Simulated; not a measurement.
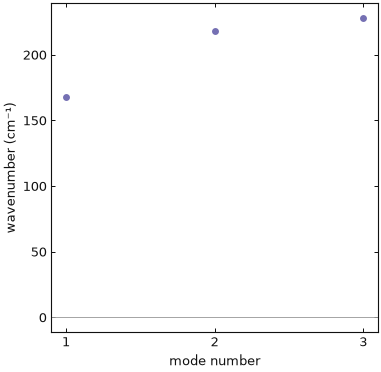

The figure shows the zone-centre optical phonon frequencies (the three acoustic modes are left out) for TiMo, space group Cmmm (No. 65).

Structure:
```cif
data_structure
_symmetry_space_group_name_H-M 'P 1'
_symmetry_Int_Tables_number 1
_cell_length_a 2.8106
_cell_length_b 2.8106
_cell_length_c 4.3457
_cell_angle_alpha 90.000
_cell_angle_beta 90.000
_cell_angle_gamma 111.132
_cell_volume 32.02
loop_
_atom_site_label
_atom_site_type_symbol
_atom_site_fract_x
_atom_site_fract_y
_atom_site_fract_z
_atom_site_occupancy
Ti1 Ti 0.50000 0.50000 0.50000 1
Mo1 Mo 0.00000 0.00000 0.00000 1
```

Method: harmonic phonon frequencies at the zone centre with atoms at rest in the given cell, without the long-range term of polar modes, the three translations left out, imaginary frequencies are negative; plane waves with PAW datasets, Γ-centred k mesh. Level: PBE, no spin polarisation.

- wave cutoff: 420 eV
- k mesh: 20×20×14
- occupations: Fermi–Dirac
- smearing width: 0.15 eV
- pressure: 0 GPa
- phonon method: linear response

Is the structure dynamically stable by these modes?

Answer. No frequency is imaginary, so the structure is stable to these displacements (zone-boundary modes weren't tested here).

Where does the highest mode lie?

Answer. The highest mode lies at 227.9 cm⁻¹.

Limits of the calculation: metal sensitive to the k mesh.

Timing: the PBE phonon run behind this took 4.9 min (wall time) on one thread of Intel Xeon at 2.7 GHz, with a peak memory of 1.6 GiB. Launch command: `dft run input.yaml --threads 1 --pin off --max-ram 2560MiB --backend cpu --events-out ev --progress --plain --runs-dir out`. The host was shared, so the time is rough. The program was a development build.
